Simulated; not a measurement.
BaAlSiH and related structures: several calculations on one system

### Relaxation

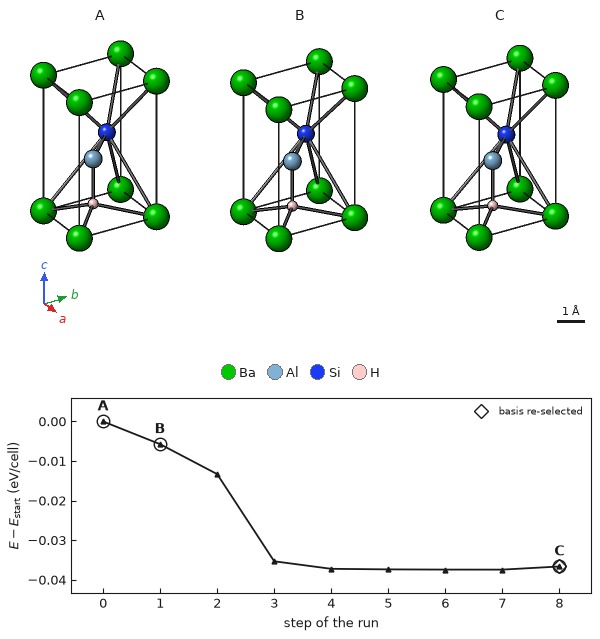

Frames of a relaxation of crystalline BaAlSiH (set up in P3m1), marked on the history of the run. The picture is a ball-and-stick view of the cell of the calculation, seen slightly off an axis.

All numbers below come from DFT PBEsol, scalar-relativistic, plane waves, PAW.

Input
```yaml
crystal:
  lattice:
    - [4.3342275204, 0.0, 0.0]
    - [-2.1671137602, 3.7535511384, 0.0]
    - [0.0, 0.0, 5.262552]
  atoms:
    - { symbol: Ba, position: [0.0, 0.0, 0.000436] }
    - { symbol: Al, position: [0.66666667, 0.33333333, 0.465248] }
    - { symbol: Si, position: [0.33333333, 0.66666667, 0.542307] }
    - { symbol: H, position: [0.66666667, 0.33333333, 0.13491] }
basis:
  ecutwfc: 420
kpoints:
  mp_grid: { grid: [9, 9, 6] }
hamiltonian:
  xc: pbesol
scf:
  occupations: { method: gaussian, width: 0.02 }
output:
  forces: true
  stress: true
  eigenvalues: true
relax:
  adjacent_minimum: "off"
  f_tol: 0.005
  max_steps: 80
  cell: { stress_tol: 0.05 }
```

Run as
```bash
dft run input.yaml --threads 4 --pin off --max-ram 9216MiB --backend cpu --events-out ev --progress --plain --runs-dir out
```

Describe the path.

The energy falls by 36.6 meV per cell of the calculation in 7 accepted moves (8 points after the start). The largest force component goes from 0.12 to 0.00021 eV/Å. Pressure: −2.18 GPa at the start and −0.01 GPa at the end. The SCF was repeated once at an unchanged geometry on a basis and grid sized afresh for the cell, which shifted the energy by 0.8 meV per cell of the calculation at most. The atom that moves furthest relative to the cell is H4 (0.052 Å along −c). Largest moves by element: H 0.052 Å, Ba 0.022 Å, Al 0.019 Å, Si 0.011 Å. The drawn cell changes as follows: a = b 4.334 → 4.299 Å (−0.8 %), c 5.263 → 5.074 Å (−3.6 %); the volume changes by −5.1 %. Some distances before and after: Ba1–Si3 3.794 → 3.696 Å, Ba1–Si3 (another image) 3.475 → 3.409 Å, Ba1–H4 2.601 → 2.556 Å, Al2–Si3 2.535 → 2.512 Å. Bond angles that change, for instance: Ba1–H4–Al2 105.8° → 103.8°. The space group stays P3m1 (No. 156). The run took about 80 core-seconds on a shared host. Energy changes below include the shifts from bases selected anew. From step 0 to 1: Si3 moves most (0.08 Å), volume −7.7 %, energy −5.7 meV per cell of the calculation. From step 1 to 8: Si3 moves most (0.07 Å), volume +2.8 %, energy −30.9 meV per cell of the calculation.

### Relaxation

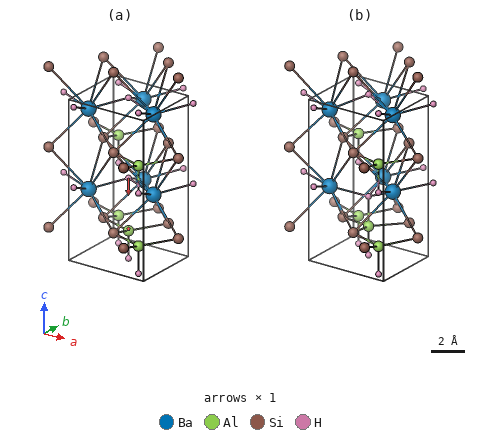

The structure of a defect cell of composition Ba6Al5Si6H6 (cell charge −3) before (left) and after (right) a relaxation, at one scale. The red arrows give the displacements, at their true length.

The picture is a ball-and-stick view of the cell of the calculation (origin shifted), seen slightly off an axis.

Case: Al vacancy, atoms relaxed.

These are results of DFT PBEsol, scalar-relativistic, plane waves, PAW, not measurements. (plane-wave cutoff 420 eV; k-point mesh 3 × 3 × 2; occupations gaussian; smearing width 0.05 eV; no spin polarisation; atoms relaxed in a fixed cell; force threshold 0.02 eV/Å; at most 50 steps)

Question: Describe what moved and what it gained.

Answer: Over 11 accepted moves (13 points after the start) the energy falls by 0.802 eV per cell of the calculation. The largest force component goes from 0.65 to 0.0029 eV/Å. The line search rejected the trial steps at points 8, 10 of the run, counted from 0. The atom that moves furthest is an H atom (1.16 Å along −c). Largest moves by element: H 1.16 Å, Al 0.29 Å, Ba 0.19 Å, Si 0.07 Å. The cell stays as it was. Some distances before and after: Al–H 3.327 → 1.883 Å, Ba–Si 3.696 → 3.555 Å, Ba–Si 3.696 → 3.577 Å, Ba–Si 3.409 → 3.509 Å. New near contacts form: Al–H (3.33 → 1.88 Å). Bond angles that change, for instance: Ba–H–Al 103.8° → 109.9°, Si–Al–H 98.8° → 93.0°, Ba–H–Ba 114.5° → 109.0°.

Limits of the set-up: the periodic images lie only 7.4 Å apart, so the values are limited by the cell's size; the cell is charged, on a uniform background, and energies carry no finite-size correction.

### Vacancy jump

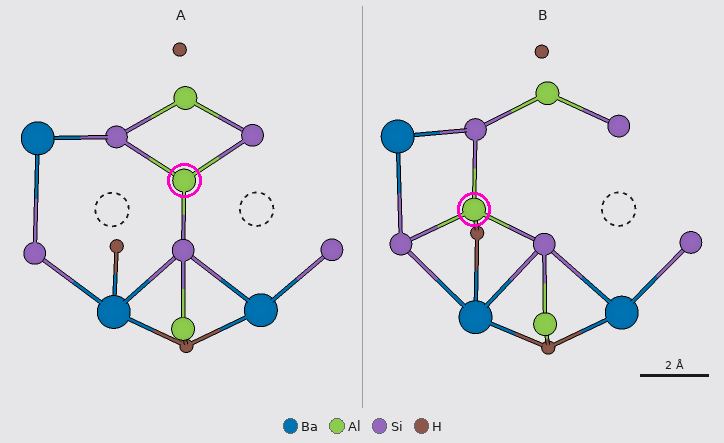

A vacancy jump of aluminium in BaAlSiH (P3m1 phase), in a cell of charge −3 (on a uniform background) with 23 atoms, whose images lie 7.4 Å apart. One frame is the relaxed vacancy; in the other the neighbouring Al atom (ringed) was set half-way along its jump of 4.30 Å and all atoms were relaxed in the symmetry of that start. Dashed circles mark empty sites. Style: ball-and-stick. Shown: the slice 3.8 Å thick through the jump, out to 5.3 Å from its middle, across the jump.

Theory: DFT PBEsol, scalar-relativistic, plane waves, PAW. (plane-wave cutoff 420 eV; k-point mesh 3 × 3 × 2; occupations gaussian; smearing width 0.05 eV; no spin polarisation; atoms relaxed in a fixed cell; force threshold 0.02 eV/Å).

What does the half-way point cost?

Answer. Frame A is the half-way start after relaxation. It lies 2.27 eV above the relaxed vacancy. The atom stays half-way, bowed 0.88 Å off the straight line. The symmetry of the start was kept and can hold it there, so for a path with one hump at the middle this is the barrier or an upper bound to it. There it has 3 Si as nearest neighbours, the closest at 2.31 Å. The gap on the mesh is 0.31 eV with the relaxed vacancy and 0.07 eV half-way.

Limits of the set-up: the periodic images lie only 7.4 Å apart, so the values are limited by the cell's size; the cell is charged, on a uniform background, and energies carry no finite-size correction.
